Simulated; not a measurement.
HfTc: phonon calculation (part 1 of 2)

The run: phonon calculation of HfTc (Pm-3m, 2 atoms in the cell). Method and program: DFT PBE, scalar-relativistic, plane waves, PAW, no spin polarisation.

The structure derives from an entry of the Crystallography Open Database. It belongs to a series of runs on one base structure; here: electron-phonon coupling, resistivity and closed forms of Tc. Figures and captions count atoms from 1; the log counts them from 0 in places.

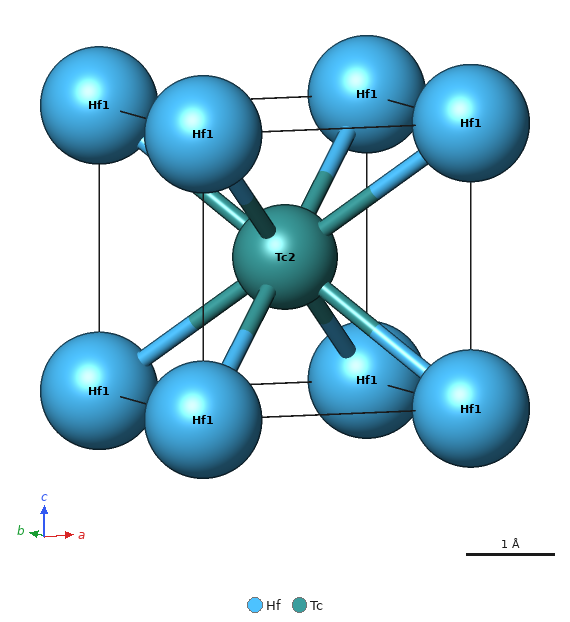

Figure 1. The structure as given in the input (ball-and-stick view of the cell of the calculation, seen slightly off an axis; atoms are numbered from 1 in the order of the input). Near neighbours in the crystal (not all of them lie inside the picture): Hf has 8 Tc at 2.83 Å; Tc has 8 Hf at 2.83 Å.

The input
```yaml
crystal:
  lattice:
    - [3.2671735964, 0.0, 0.0]
    - [0.0, 3.2671735964, 0.0]
    - [0.0, 0.0, 3.2671735964]
  atoms:
    - { symbol: Hf, position: [0.0, 0.0, 0.0] }
    - { symbol: Tc, position: [0.5, 0.5, 0.5] }
basis:
  ecutwfc: 600
  ecutrho_ratio: 5
kpoints:
  mp_grid: { grid: [10, 10, 10] }
hamiltonian:
  xc: pbe
scf:
  occupations: { method: methfessel_paxton, width: 0.2 }
output: {}
phonons:
  supercell: [2, 2, 2]
  qpath:
    path:
      - [[0.0, 0.0, 0.0], [0.0, 0.5, 0.0], [0.5, 0.5, 0.0], [0.0, 0.0, 0.0], [0.5, 0.5, 0.5], [0.0, 0.5, 0.0]]
      - [[0.5, 0.5, 0.5], [0.5, 0.5, 0.0]]
    npoints: 6
  electrical_resistivity: { mesh: [20, 20, 20], temperatures: [50, 100, 200, 300, 500] }
  superconductivity: { mesh: [20, 20, 20], eliashberg_equations: false }
  masses: [{ species: Tc, mass: 98.0 }]
```

Machine: 8 threads of Arm Neoverse V2, 24 GiB of memory available, shared host.

Launch command:
```bash
dft run input.yaml --threads 8 --pin off --max-ram 15360MiB --backend cpu --events-out ev --progress --plain --runs-dir out
```

The program's output
```
Engine: dft, aarch64-unknown-linux-gnu
Pseudopotentials: kind: paw
Pseudopotential: Hf, paw, valence charge 26, recommended cutoff 420 eV (normal), Hf.paw
Pseudopotential: Tc, paw, valence charge 15, recommended cutoff 500 eV (normal), Tc.paw
Functional definition: PBE
  parameter kappa = 0.804
  parameter beta = 0.06672455060314922
  exchange = pbe_x(kappa = kappa, mu = beta*pi^2/3)
  correlation = pbe_c(beta = beta)
Crystal: 16 atoms, lattice volume = 279.002 Å³
Basis set: ecut = 600 eV, 9315 PW (Γ), exchange–correlation on 120×120×120 points (8 copies of the dense FFT grid, shifted against one another)
Bands: 200, of which v1, the nominal top of the filled ones, is band 164 counted from 1 (163 counted from 0)
Symmetry: 384 space group operations
k-points: 10 of 125
Non-local potential: Hf, projectors of the file, l = 0: 3, l = 1: 2, l = 2: 2, l = 3: 3
Non-local potential: Tc, projectors of the file, l = 0: 3, l = 1: 3, l = 2: 2, l = 3: 2
PAW form: soft (Blöchl's): semilocal exchange-correlation on the pseudo side does not see the compensation charge
PAW one-centre angular grid: Hf, 590 points (default); XC on 64 Gauss nodes
PAW one-centre angular grid: Tc, 590 points (default); XC on 64 Gauss nodes
Initial density: handed on by an earlier stage of this run
Initial wavefunctions: those handed on with the density
Functional: x = pbe(κ = 0.804, μ = 0.2195149727645171), c = pbe(β = 0.06672455060314922)
SCF iter   1: F=—  HF=-168962.234955 eV  |F-HF|=—  |Δ(HF+E_count)|=         —  Δρ=2.69e-8  dr2=1.12e-12  ethr=1.00e-12  ⟨swp⟩=3.0  Hψ=4937  notcnv=0
preconditioner: auto → Kerker (q_TF=auto, 2.803 Å⁻¹)  [metal: Δε(μ)=0.014 eV  Ē_g=18.739 eV  σ=0.200 eV  W_gap=0.06  n_scr=92 (ndim 8)  ℏωp=38.2 eV  f_vac=0.000  D(μ)=16.56/eV (n_scr^D=170)]
SCF iter   2: F=-168962.234955 eV  HF=-168962.234955 eV  |F-HF|=0.00e0  |Δ(HF+E_count)|=  8.73e-11  S|Δr|=    0.00e0  Δρ=1.71e-8  dr2=5.87e-13  ethr=1.00e-12  ⟨swp⟩=3.0  Hψ=4576  notcnv=0
SCF 1 converged in 2 iterations: F = -168962.234955 eV  dr2 = 5.87e-13
  greatest PAW one-centre occupation: 0.999 electrons in one spin orbital (limit 2), on the Hf atom at site 14 (counted from 0), in its partial waves of l = 0
phonons: the bands overlap, so this run is a metal and interpolates without the dipole-dipole term. If the crystal is really an insulator or semiconductor, its LO-TO splitting is missing
Symmetry: 8 space group operations
k-points: 18 of 125 (time reversal used)
iter 1 solved again at ethr=6.67e-8 eV; its pass at ethr=3.10e-3 eV (dr2=2.19e-4 eV) is discarded
SCF iter   1: F=—  HF=-168962.233878 eV  |F-HF|=—  |Δ(HF+E_count)|=         —  Δρ=1.41e-4  dr2=2.21e-4  ethr=6.67e-8  ⟨swp⟩=2.0  Hψ=11454  notcnv=0  defer=18
SCF iter   2: F=—  HF=-168962.233872 eV  |F-HF|=—  |Δ(HF+E_count)|=   5.72e-6  S|Δr|=    0.00e0  Δρ=7.51e-5  dr2=6.92e-5  ethr=6.67e-8  ⟨swp⟩=1.0  Hψ=3146  notcnv=0  defer=18
SCF iter   3: F=—  HF=-168962.233814 eV  |F-HF|=—  |Δ(HF+E_count)|=   5.77e-5  S|Δr|=    0.00e0  Δρ=1.08e-5  dr2=6.80e-7  ethr=2.11e-8  ⟨swp⟩=2.0  Hψ=3874  notcnv=0  defer=18
SCF iter   4: F=—  HF=-168962.234920 eV  |F-HF|=—  |Δ(HF+E_count)|=   1.11e-3  S|Δr|=    0.00e0  Δρ=1.90e-6  dr2=1.38e-8  ethr=2.07e-10  ⟨swp⟩=2.1  Hψ=4623  notcnv=0  defer=18
SCF iter   5: F=—  HF=-168962.234920 eV  |F-HF|=—  |Δ(HF+E_count)|=  4.95e-10  S|Δr|=    0.00e0  Δρ=6.73e-7  dr2=1.26e-9  ethr=4.20e-12  ⟨swp⟩=2.0  Hψ=5978  notcnv=0  defer=18
SCF iter   6: F=—  HF=-168962.234920 eV  |F-HF|=—  |Δ(HF+E_count)|=  6.98e-10  S|Δr|=    0.00e0  Δρ=4.15e-7  dr2=4.48e-10  ethr=1.00e-12  ⟨swp⟩=2.0  Hψ=5932  notcnv=0  defer=18
SCF iter   7: F=—  HF=-168962.234920 eV  |F-HF|=—  |Δ(HF+E_count)|=  5.24e-10  S|Δr|=    0.00e0  Δρ=1.81e-7  dr2=8.75e-11  ethr=1.00e-12  ⟨swp⟩=2.0  Hψ=4153  notcnv=0  defer=18
SCF iter   8: F=—  HF=-168962.234920 eV  |F-HF|=—  |Δ(HF+E_count)|=  5.82e-11  S|Δr|=    0.00e0  Δρ=4.41e-8  dr2=5.07e-12  ethr=1.00e-12  ⟨swp⟩=4.4  Hψ=15765  notcnv=0
SCF iter   9: F=-168962.234920 eV  HF=-168962.234920 eV  |F-HF|=2.91e-11  |Δ(HF+E_count)|=  2.91e-11  S|Δr|=    0.00e0  Δρ=8.18e-9  dr2=1.65e-13  ethr=1.00e-12  ⟨swp⟩=5.0  Hψ=13558  notcnv=0
SCF 2 converged in 9 iterations: F = -168962.234920 eV  dr2 = 1.65e-13
  greatest PAW one-centre occupation: 0.999 electrons in one spin orbital (limit 2), on the Hf atom at site 8 (counted from 0), in its partial waves of l = 0
iter 1 solved again at ethr=1.28e-8 eV; its pass at ethr=3.10e-3 eV (dr2=4.21e-5 eV) is discarded
SCF iter   1: F=—  HF=-168962.233860 eV  |F-HF|=—  |Δ(HF+E_count)|=         —  Δρ=1.50e-4  dr2=4.44e-5  ethr=1.28e-8  ⟨swp⟩=3.0  Hψ=15037  notcnv=0  defer=18
SCF iter   2: F=—  HF=-168962.233813 eV  |F-HF|=—  |Δ(HF+E_count)|=   4.75e-5  S|Δr|=    0.00e0  Δρ=8.35e-5  dr2=1.84e-5  ethr=1.28e-8  ⟨swp⟩=1.1  Hψ=3171  notcnv=0  defer=18
SCF iter   3: F=—  HF=-168962.234924 eV  |F-HF|=—  |Δ(HF+E_count)|=   1.11e-3  S|Δr|=    0.00e0  Δρ=1.08e-5  dr2=5.45e-7  ethr=5.61e-9  ⟨swp⟩=2.0  Hψ=4006  notcnv=0  defer=18
SCF iter   4: F=—  HF=-168962.234924 eV  |F-HF|=—  |Δ(HF+E_count)|=   8.96e-9  S|Δr|=    0.00e0  Δρ=6.39e-6  dr2=8.66e-8  ethr=1.66e-10  ⟨swp⟩=2.0  Hψ=5952  notcnv=0  defer=18
SCF iter   5: F=—  HF=-168962.234924 eV  |F-HF|=—  |Δ(HF+E_count)|=   1.33e-7  S|Δr|=    0.00e0  Δρ=2.36e-6  dr2=8.26e-9  ethr=2.64e-11  ⟨swp⟩=2.0  Hψ=5942  notcnv=0  defer=18
SCF iter   6: F=—  HF=-168962.234924 eV  |F-HF|=—  |Δ(HF+E_count)|=  6.98e-10  S|Δr|=    0.00e0  Δρ=4.10e-7  dr2=5.91e-10  ethr=2.52e-12  ⟨swp⟩=2.0  Hψ=4712  notcnv=0  defer=18
SCF iter   7: F=—  HF=-168962.234924 eV  |F-HF|=—  |Δ(HF+E_count)|=  1.16e-10  S|Δr|=    0.00e0  Δρ=1.08e-7  dr2=2.95e-11  ethr=1.00e-12  ⟨swp⟩=1.1  Hψ=3147  notcnv=0  defer=18
SCF iter   8: F=—  HF=-168962.234924 eV  |F-HF|=—  |Δ(HF+E_count)|=  5.82e-11  S|Δr|=    0.00e0  Δρ=2.89e-8  dr2=1.76e-12  ethr=1.00e-12  ⟨swp⟩=5.2  Hψ=15435  notcnv=0
SCF iter   9: F=—  HF=-168962.234924 eV  |F-HF|=—  |Δ(HF+E_count)|=  2.91e-11  S|Δr|=    0.00e0  Δρ=3.36e-8  dr2=2.54e-12  ethr=1.00e-12  ⟨swp⟩=5.0  Hψ=13804  notcnv=0
SCF iter  10: F=-168962.234924 eV  HF=-168962.234924 eV  |F-HF|=0.00e0  |Δ(HF+E_count)|=  2.91e-11  S|Δr|=    0.00e0  Δρ=6.64e-9  dr2=8.97e-14  ethr=1.00e-12  ⟨swp⟩=5.0  Hψ=13456  notcnv=0
SCF 3 converged in 10 iterations: F = -168962.234924 eV  dr2 = 8.97e-14
  greatest PAW one-centre occupation: 0.999 electrons in one spin orbital (limit 2), on the Hf atom at site 6 (counted from 0), in its partial waves of l = 0
Crystal: 2 atoms, lattice volume = 34.875 Å³
Basis set: ecut = 600 eV, 1189 PW (Γ), exchange–correlation on 60×60×60 points (8 copies of the dense FFT grid, shifted against one another)
Bands: 25, of which v1, the nominal top of the filled ones, is band 21 counted from 1 (20 counted from 0)
Symmetry: 48 space group operations
k-points: 56 of 1000
Initial density: superposition of atomic densities (chi_scale 0.1, normalization cell, long waves kept (reshape's long-wave potential 0.00 eV rms))
Initial wavefunctions: pseudopotential atomic-orbital guess
SCF iter   1: F=—  HF=-21120.846246 eV  |F-HF|=—  |Δ(HF+E_count)|=         —  Δρ=8.79e-2  dr2=3.55e0  ethr=3.10e-3  ⟨swp⟩=4.5  Hψ=4849  notcnv=0
preconditioner: auto → Kerker (q_TF=auto, 2.803 Å⁻¹)  [metal: Δε(μ)=0.028 eV  Ē_g=18.901 eV  σ=0.200 eV  W_gap=0.12  n_scr=18 (ndim 8)  ℏωp=38.2 eV  f_vac=0.000  D(μ)=1.24/eV (n_scr^D=6)]
SCF iter   2: F=—  HF=-21120.392594 eV  |F-HF|=—  |Δ(HF+E_count)|=   4.54e-1  S|Δr|=    0.00e0  Δρ=4.36e-2  dr2=7.68e-1  ethr=3.10e-3  ⟨swp⟩=2.0  Hψ=2069  notcnv=0  defer=1
SCF iter   3: F=—  HF=-21120.280390 eV  |F-HF|=—  |Δ(HF+E_count)|=   1.12e-1  S|Δr|=    0.00e0  Δρ=6.06e-3  dr2=9.24e-3  ethr=1.87e-3  ⟨swp⟩=2.0  Hψ=1924  notcnv=0  defer=1
SCF iter   4: F=—  HF=-21120.284734 eV  |F-HF|=—  |Δ(HF+E_count)|=   4.34e-3  S|Δr|=    0.00e0  Δρ=3.27e-3  dr2=3.18e-3  ethr=2.25e-5  ⟨swp⟩=2.0  Hψ=2708  notcnv=0  defer=1
SCF iter   5: F=—  HF=-21120.279490 eV  |F-HF|=—  |Δ(HF+E_count)|=   5.24e-3  S|Δr|=    0.00e0  Δρ=1.34e-3  dr2=6.48e-4  ethr=7.75e-6  ⟨swp⟩=2.0  Hψ=2471  notcnv=0  defer=1
SCF iter   6: F=—  HF=-21120.279387 eV  |F-HF|=—  |Δ(HF+E_count)|=   1.03e-4  S|Δr|=    0.00e0  Δρ=3.86e-4  dr2=8.66e-5  ethr=1.58e-6  ⟨swp⟩=2.0  Hψ=2433  notcnv=0  defer=1
SCF iter   7: F=—  HF=-21120.279369 eV  |F-HF|=—  |Δ(HF+E_count)|=   1.77e-5  S|Δr|=    0.00e0  Δρ=4.40e-5  dr2=4.57e-7  ethr=2.11e-7  ⟨swp⟩=2.0  Hψ=1577  notcnv=0  defer=1
SCF iter   8: F=—  HF=-21120.279369 eV  |F-HF|=—  |Δ(HF+E_count)|=   5.14e-7  S|Δr|=    0.00e0  Δρ=1.57e-5  dr2=7.61e-8  ethr=1.12e-9  ⟨swp⟩=2.0  Hψ=2478  notcnv=0  defer=1
SCF iter   9: F=—  HF=-21120.279369 eV  |F-HF|=—  |Δ(HF+E_count)|=   1.27e-9  S|Δr|=    0.00e0  Δρ=2.95e-6  dr2=2.15e-9  ethr=1.86e-10  ⟨swp⟩=2.1  Hψ=2446  notcnv=0  defer=1
SCF iter  10: F=-21120.279369 eV  HF=-21120.279369 eV  |F-HF|=3.64e-12  |Δ(HF+E_count)|=  5.06e-10  S|Δr|=    0.00e0  Δρ=4.37e-7  dr2=4.01e-11  ethr=1.00e-12  ⟨swp⟩=2.9  Hψ=4552  notcnv=0
SCF 4 converged in 10 iterations: F = -21120.279369 eV  dr2 = 4.01e-11
  greatest PAW one-centre occupation: 0.999 electrons in one spin orbital (limit 2), on the Hf atom at site 0 (counted from 0), in its partial waves of l = 0
NSCF: frozen V_eff on 286 k-points
SCF converged after 2 iterations
Stability not checked: this state was not tested for a lower state beside it, because cold or Methfessel-Paxton smearing, or corrected tetrahedra, fill the levels in a way that the test cannot read (fill_not_monotonic; see scf.lower_state_search)
Free energy (F): -168962.234955 eV
Harris-Foulkes:  -168962.234955 eV  (|F-HF|=0.00e0)
Internal energy: -168962.213380 eV  (E = F + TS)
E sigma→0 (E₀):  -168962.229561 eV
Entropy (-TS):   -0.021575 eV (-1.348 meV/atom)
Fermi energy:    21.423588 eV
Step filling:    the computed levels leave a gap of 0.0098 eV = 0.0 smearing widths at the electron count; against every level under it full and every level over it empty, smearing changes F+E_penalty+E_count by -20.700 meV and its σ→0 estimate by -15.306 meV
--- Per-component energies (eV) ---
  E_band       = 347.777791
  E_kinetic    = 8408.686427
  E_local      = -48967.522447  (includes V_loc(G=0)·N_el)
  E_nonlocal   = -7661.369936
  E_hartree    = 21337.170778
  E_xc         = -4326.396993
  E_vxc        = -4501.699868  (∫ρ·V_xc dr)
  E_paw        = -81657.262756  (= ΣΔE_a)
  E_vpaw       = 10395.341983  (= ΣTr[D̂ρ^β])
  E_aug_tail   = -0.000019  (compensation charges beyond the density's cutoff)
  E_ewald      = -56095.518434
  E_smearing   = -0.021575  (= −TS)
  E_closure    = 0.000000  (closes the sum)
  Σ components = -168962.234955   (vs F -168962.234955, Δ=0.00e0)
--- Forces (eV/Å), atoms counted from 1 ---
  atom   1  Hf     0.00000000     0.00000000    -0.00000000
  atom   2  Tc     0.00000000     0.00000000     0.00000000
  atom   3  Hf    -0.00000000     0.00000000    -0.00000000
  atom   4  Tc     0.00000000     0.00000000    -0.00000000
  atom   5  Hf    -0.00000000     0.00000000     0.00000000
  atom   6  Tc     0.00000000     0.00000000     0.00000000
  atom   7  Hf    -0.00000000     0.00000000     0.00000000
  atom   8  Tc     0.00000000     0.00000000    -0.00000000
  atom   9  Hf     0.00000000     0.00000000     0.00000000
  atom  10  Tc     0.00000000     0.00000000     0.00000000
  atom  11  Hf     0.00000000     0.00000000     0.00000000
  atom  12  Tc     0.00000000     0.00000000    -0.00000000
  atom  13  Hf     0.00000000     0.00000000     0.00000000
  atom  14  Tc     0.00000000     0.00000000     0.00000000
  atom  15  Hf     0.00000000     0.00000000    -0.00000000
  atom  16  Tc     0.00000000     0.00000000    -0.00000000
  max |Σ_I F_I| component: 1.61e-27 eV/Å
--- Band table (eV; the first three rows and the last of 10) ---
  k-point 0: bands = ["-44.4783", "-44.4683", "-44.4683", "-44.4683", "-44.4605", "-44.4605", "-44.4605", "-44.4529", "-39.5593", "-39.5497", "-39.5497", "-39.5497", "-39.5351", "-39.5351", "-39.5351", "-39.5211", "-16.6407", "-16.6407", "-16.6407", "-16.6407", "-16.6407", "-16.6407", "-16.6262", "-16.6262", "-16.6262", "-16.6079", "-16.6079", "-16.6079", "-16.5211", "-16.5211", "-16.5211", "-16.5006", "-16.5006", "-16.5006", "-16.5006", "-16.5006", "-16.5006", "-16.4891", "-16.4891", "-16.4891",
      "-8.4862", "-8.4862", "-8.4862", "-8.4167", "-8.4167", "-8.4167", "-8.3888", "-8.3888", "-8.3888", "-8.3888", "-8.3888", "-8.3888", "-8.1169", "-8.1169", "-8.1169", "-8.1169", "-8.1169", "-8.1169", "-8.1156", "-8.1156", "-8.1156", "-8.0804", "-8.0804", "-8.0804", "10.4575", "10.4575", "10.4575", "10.4607", "10.4607", "10.4607", "10.4644", "10.4644", "10.4644", "10.4644", "10.4644", "10.4644", "10.4779", "10.4779", "10.4779", "10.4829",
      "10.4829", "10.4829", "10.4829", "10.4829", "10.4829", "10.4835", "10.4835", "10.4835", "10.4842", "10.4922", "10.4922", "10.4922", "10.4943", "10.4943", "10.4943", "10.4955", "10.4955", "10.4955", "10.4955", "10.4955", "10.4955", "10.4991", "10.4991", "10.4991", "10.5070", "10.5091", "10.5091", "10.5091", "10.5123", "10.5123", "10.5123", "10.5123", "10.5123", "10.5123", "10.5127", "10.5127", "10.5127", "10.5137", "10.5137", "10.5137",
      "14.5095", "17.2281", "17.2281", "17.2281", "17.4883", "17.4883", "17.4883", "17.5737", "17.5737", "18.1232", "18.1232", "18.1232", "18.5032", "18.5032", "18.5032", "19.4703", "19.4703", "19.4703", "19.4929", "19.4929", "19.4929", "19.4929", "19.4929", "19.4929", "19.6448", "19.6448", "19.6448", "20.6047", "20.6047", "20.6047", "21.0735", "21.0735", "21.0735", "21.0735", "21.0735", "21.0735", "21.1938", "21.1938", "21.1938", "21.3598",
      "21.3598", "21.3598", "22.0996", "22.0996", "22.0996", "23.1564", "23.1564", "23.1564", "23.2440", "23.2440", "23.4618", "23.4618", "23.4618", "23.4618", "23.4618", "23.4618", "23.6474", "23.6474", "23.6474", "23.7428", "23.7428", "23.7428", "23.7428", "23.7428", "23.7428", "24.1495", "24.1495", "24.1495", "24.7615", "24.7615", "25.4568", "25.4568", "25.4568", "26.2795", "26.2795", "26.2795", "28.0593", "28.0593", "28.0593", "28.1962"]
```

The PBE phonon run behind this took 2 min of wall time on 8 threads of Arm Neoverse V2. The machine was shared with other jobs. The program was a development build.
